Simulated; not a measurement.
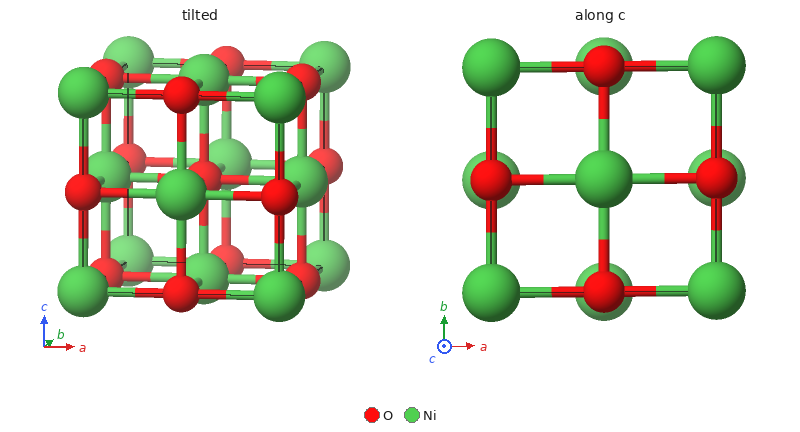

The crystal in a ball-and-stick representation, seen slightly off an axis and along the c axis. Lines trace the edges of the drawn cell (a repeat of the simulation cell).

Formula?

Answer. NiO. The cell holds 4 Ni, 4 O, counting shared atoms by their share.

What are the neighbours of O?

Answer. Six Ni in an octahedral arrangement.

What extended units do the bonds make?

Answer. The bonds build a three-dimensional framework.

What is the undistorted parent?

Answer. Strictly the space group is R-3m (No. 166, within 0.01 Å). It is a distorted form of a face-centred cubic structure, space group Fm-3m (No. 225) within 0.25 Å: rock salt (NaCl type).

Starting structure: a structure as deposited in the Crystallography Open Database. The cell was then strained or its atoms displaced on purpose. It was run through an electronic-structure code as a DFT input.

At this level of theory the cell isn't at rest (compressed, at 4 GPa), so its distances can differ from those at equilibrium, the more so the softer the solid.

Cost: the run behind this (2 atoms in its input) took 25 s on one thread of Intel Xeon Platinum 8488C (Sapphire Rapids), with a peak memory of 0.62 GiB. Command: `dft run input.yaml --threads 1 --pin off --max-ram 3072MiB --backend cpu --events-out ev --progress --plain --runs-dir out`. The host was shared, and the program was a development build.
